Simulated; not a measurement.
# Single-point calculation of Ge

The run: single-point calculation of Ge (Cmcm, 2 atoms in the cell). Method and program: DFT r2SCAN, scalar-relativistic, plane waves, PAW, no spin polarisation.

The structure derives from a Materials Project entry. It belongs to a series of runs on one base structure; here: ratio of the length along z to the lengths across it x 0.92, volume and fractional coordinates fixed. Figures and captions count atoms from 1; the log counts them from 0 in places.

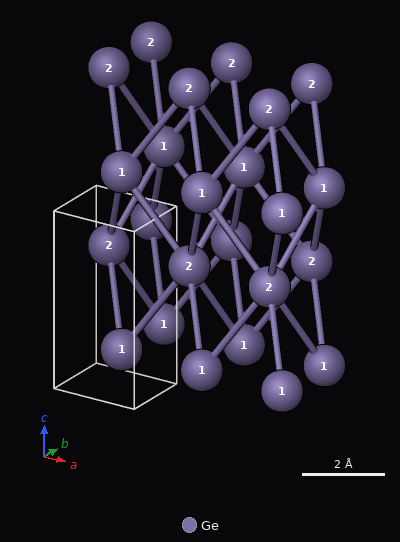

Fig. 1: The input geometry (ball-and-stick view of the cell of the calculation, repeated 3 × 2 × 2, seen slightly off an axis; atoms are numbered from 1 in the order of the input). An atom can appear more than once, as a periodic image.

**Summary**

- outcome: converged
- space group (tolerance 0.01 Å): Cmcm (63)
- electrons treated: 28
- free energy: −8604.6064 eV
- Fermi energy: 11.547 eV
- gap on the k-point mesh: none (metallic)
- pressure: 2.40 GPa
- largest force (length of the vector): 0.006 eV/Å
- hardware: 1 thread of Intel Xeon @ 2.50GHz (Skylake/Cascade Lake), 189 GiB of memory available, shared host
- wall time: 2 min
- peak memory: 0.84 GiB

**Input file**
```yaml
crystal:
  lattice:
    - [1.529991796, -2.6678176225, 0.0]
    - [1.529991796, 2.6678176225, 0.0]
    - [0.0, 0.0, 4.4719700757]
  atoms:
    - { symbol: Ge, position: [0.66655337, 0.33344663, 0.25] }
    - { symbol: Ge, position: [0.33344663, 0.66655337, 0.75] }
basis:
  ecutwfc: 500
kpoints:
  mp_grid: { grid: [20, 20, 12] }
hamiltonian:
  xc: r2scan
scf:
  occupations: { method: gaussian, width: 0.15 }
output:
  forces: true
  stress: true
  eigenvalues: true
  write_density: true
  write_potential: true
  elf: true
  volumetric_format: npy
```

Command:
```bash
dft run input.yaml --threads 1 --pin off --max-ram 2560MiB --backend cpu --events-out ev --progress --plain --runs-dir out
```

**The program's output**
```
Engine: dft, x86_64-unknown-linux-gnu
Pseudopotentials: kind: paw
Pseudopotential: Ge, paw, valence charge 14, recommended cutoff 500 eV (meta_gga), Ge.paw
Functional definition: r2SCAN
  parameter k0 = 0.174
  parameter k1 = 0.065
  parameter a1 = 4.9479
  exchange = r2scan_x(k0 = k0, k1 = k1, a1 = a1)
  correlation = r2scan_c
Crystal: 2 atoms, lattice volume = 36.507 Å³
Basis set: ecut = 500 eV, 917 PW (Γ), exchange–correlation on 96×96×144 points (64 copies of the dense FFT grid, shifted against one another)
Bands: 18, of which v1, the nominal top of the filled ones, is band 14 counted from 1 (13 counted from 0)
Symmetry: 8 space group operations
Space group: Cmcm (ITA 63), of the structure as read, at distance tolerance 3.3e-5 Å
k-points: 777 of 4800
Non-local potential: Ge, projectors of the file, l = 0: 2, l = 1: 2, l = 2: 3, l = 3: 1
PAW form: soft (Blöchl's): semilocal exchange-correlation on the pseudo side does not see the compensation charge
PAW frozen core: Ge, regenerated for the run's functional (the file was generated under x = pbe(κ = 0.804, μ = 0.2195149727645171), c = pbe(β = 0.06672455060314922))
PAW one-centre angular grid: Ge, 590 points (default); XC on 160 Gauss nodes
Initial density: superposition of atomic densities (neutral atoms: chi_scale 0, normalization atom), corrected by the library's trained network
Initial wavefunctions: pseudopotential atomic-orbital guess
Functional: x = r2scan, c = r2scan; τ floored in thin density (d = 2e-4 eV/Å³)
SCF iter   1: F=—  HF=-8604.590310 eV  |F-HF|=—  |Δ(HF+E_count)|=         —  Δρ=7.33e-3  dr2=6.08e-3  dr2_τ=8.50e-4  ethr=1.77e-3  ⟨swp⟩=4.9  Hψ=56695  notcnv=0
preconditioner: auto → none  [metal: Δε(μ)=0.008 eV  Ē_g=24.219 eV  σ=0.150 eV  W_gap=0.03  n_scr=8 (ndim 8)  ℏωp=32.5 eV  f_vac=0.000  D(μ)=0.80/eV (n_scr^D=2)  sad-step TF]
SCF iter   2: F=—  HF=-8604.604958 eV  |F-HF|=—  |Δ(HF+E_count)|=   1.46e-2  Δρ=2.75e-3  dr2=1.19e-3  dr2_τ=1.90e-5  ethr=2.17e-5  ⟨swp⟩=2.0  Hψ=32492  notcnv=0  defer=143
SCF iter   3: F=—  HF=-8604.605985 eV  |F-HF|=—  |Δ(HF+E_count)|=   1.03e-3  Δρ=1.43e-3  dr2=3.17e-4  dr2_τ=4.62e-6  ethr=4.24e-6  ⟨swp⟩=2.0  Hψ=16733  notcnv=0  defer=143
SCF iter   4: F=—  HF=-8604.606394 eV  |F-HF|=—  |Δ(HF+E_count)|=   4.09e-4  Δρ=3.40e-4  dr2=2.00e-5  dr2_τ=2.63e-7  ethr=1.13e-6  ⟨swp⟩=2.0  Hψ=16909  notcnv=0  defer=143
SCF iter   5: F=—  HF=-8604.606420 eV  |F-HF|=—  |Δ(HF+E_count)|=   2.64e-5  Δρ=3.76e-5  dr2=2.43e-7  dr2_τ=3.52e-9  ethr=7.14e-8  ⟨swp⟩=2.0  Hψ=16910  notcnv=0  defer=143
SCF iter   6: F=-8604.606421 eV  HF=-8604.606421 eV  |F-HF|=2.52e-9  |Δ(HF+E_count)|=   4.22e-7  Δρ=3.07e-6  dr2=1.79e-9  dr2_τ=2.15e-11  ethr=3.57e-10  ⟨swp⟩=9.7  Hψ=90808  notcnv=0
SCF 1 converged in 6 iterations: F = -8604.606421 eV  dr2 = 1.79e-9
  greatest PAW one-centre occupation: 0.998 electrons in one spin orbital (limit 2), on the Ge atom at site 1 (counted from 0), in its partial waves of l = 2
```

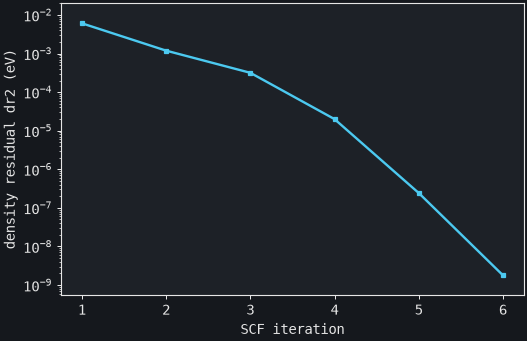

Fig. 2: Convergence of the self-consistent field: density residual dr2 against the SCF iteration. The residual falls at every step.

```
SCF converged after 6 iterations
Free energy (F): -8604.606421 eV
Harris-Foulkes:  -8604.606421 eV  (|F-HF|=2.52e-9)
Internal energy: -8604.597543 eV  (E = F + TS)
E sigma→0 (E₀):  -8604.601982 eV
Entropy (-TS):   -0.008878 eV (-4.439 meV/atom)
Fermi energy:    11.547359 eV
--- Per-component energies (eV) ---
  E_band       = -232.058673
  E_kinetic    = 220.512008
  E_local      = -4212.566692  (includes V_loc(G=0)·N_el)
  E_nonlocal   = 833.119096
  E_hartree    = 1846.262514
  E_xc         = -138.295393
  E_vxc        = -136.734804  (∫ρ·V_xc dr)
  E_paw        = -4060.687858  (= ΣΔE_a)
  E_vpaw       = -637.055069  (= ΣTr[D̂ρ^β])
  E_aug_tail   = 0.000034  (compensation charges beyond the density's cutoff)
  E_vtau       = 8.142784  (kinetic-family band-sum trace: ∫τ·v_τ [+ j·A + Jᵃ·Aᵃ] dr)
  E_ewald      = -3090.769720
  E_core_change = -2.171532  (= ΣΔE_core)
  E_smearing   = -0.008878  (= −TS)
  E_closure    = 0.000000  (closes the sum)
  Σ components = -8604.606421   (vs F -8604.606421, Δ=0.00e0)
--- Forces (eV/Å), atoms counted from 1 ---
  atom   1  Ge     0.00000000     0.00576529     0.00000000
  atom   2  Ge     0.00000000    -0.00576529     0.00000000
  max |Σ_I F_I| component: 1.73e-18 eV/Å
--- Stress (GPa, compression-positive) ---
        1.644560       0.000000       0.000000
        0.000000       1.516062       0.000000
        0.000000       0.000000       4.030829
  P = ⅓ Tr σ = 2.3972 GPa (23.972 kbar)
--- Band table (eV; the first three rows and the last of 777) ---
  k-point 0: bands = ["-13.9619", "-13.9476", "-13.9459", "-13.9450", "-13.9442", "-13.9348", "-13.9322", "-13.9187", "-13.8357", "-13.8347", "-2.6872", "4.7822", "5.9234", "17.1390", "17.2537", "19.6937", "19.8138", "22.0803"]
  k-point 1: bands = ["-13.9610", "-13.9573", "-13.9550", "-13.9363", "-13.9341", "-13.9337", "-13.9321", "-13.9191", "-13.8363", "-13.8353", "-2.6319", "3.9591", "6.8505", "17.1859", "17.3004", "19.6808", "19.8000", "22.1267"]
  k-point 2: bands = ["-13.9652", "-13.9628", "-13.9581", "-13.9407", "-13.9381", "-13.9206", "-13.9201", "-13.9183", "-13.8381", "-13.8371", "-2.4660", "2.8463", "8.2747", "17.3247", "17.4389", "19.6302", "19.7468", "21.8067"]
  k-point 776: bands = ["-13.9809", "-13.9809", "-13.9639", "-13.9639", "-13.9085", "-13.9085", "-13.8564", "-13.8564", "-13.8371", "-13.8371", "3.8391", "3.8391", "6.1418", "6.1418", "15.2434", "15.2434", "17.2577", "17.2577"]
```

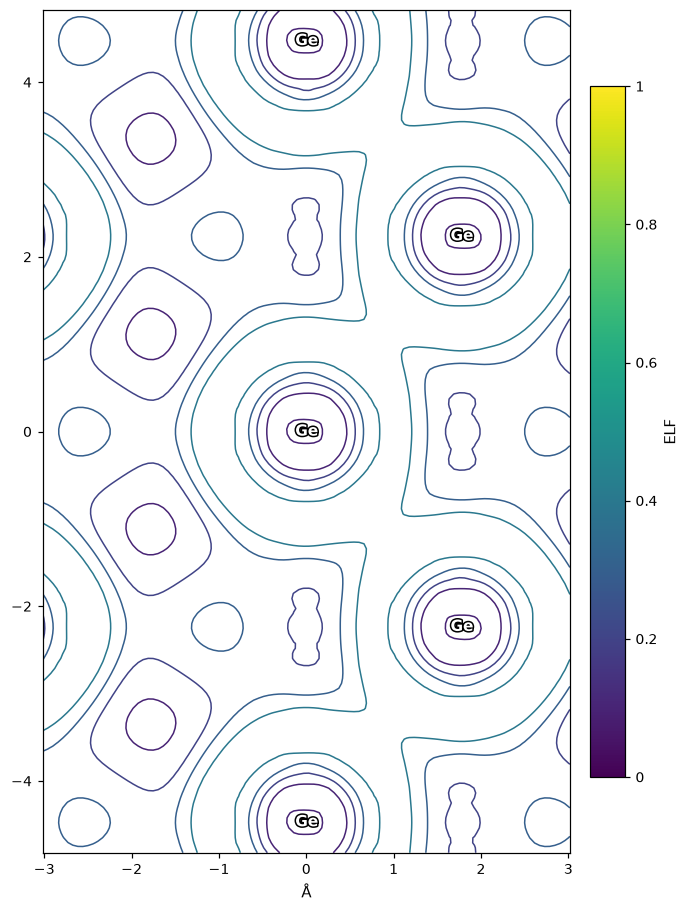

Fig. 3: ELF on the (100) plane of the conventional cell. Atoms in the plane: Ge. Ge–Ge (2.86 Å): the ELF is about 0.40 at the midpoint, as expected for nearly free electrons, as in a simple metal. The plotted fields are those of the smooth pseudo-waves, so they aren't physical inside the PAW spheres.

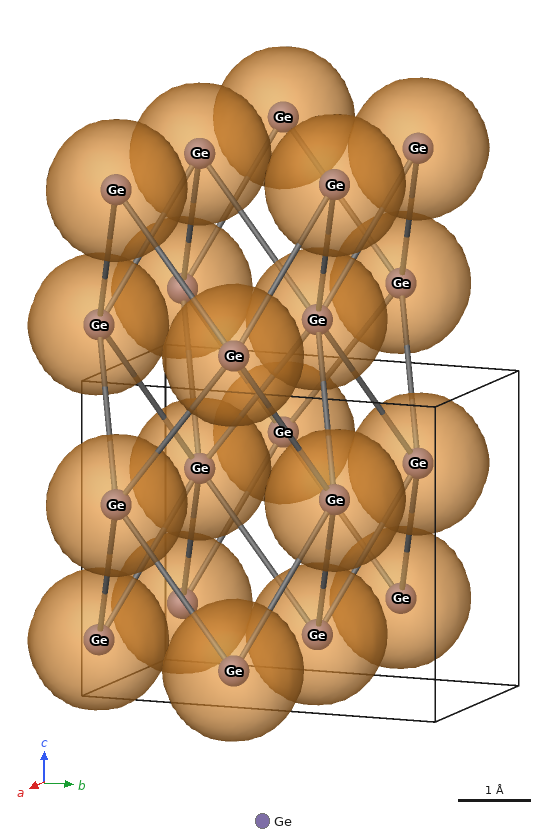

Fig. 4: Isosurface of the valence charge density (pseudo) at 0.4 e/Å³ (orange), seen slightly off an axis. Sticks mark near contacts. The outline is the cell set on symmetry axes. At this value the density breaks into separate islands; it holds about 80 % of the electrons treated as valence (semicore included). It is pinched off along the Ge–Ge (2.85 Å) contacts. On the grid the lowest density along these lines, outside the cores, is 0.24 e/Å³ (Ge–Ge, 2.85 Å).
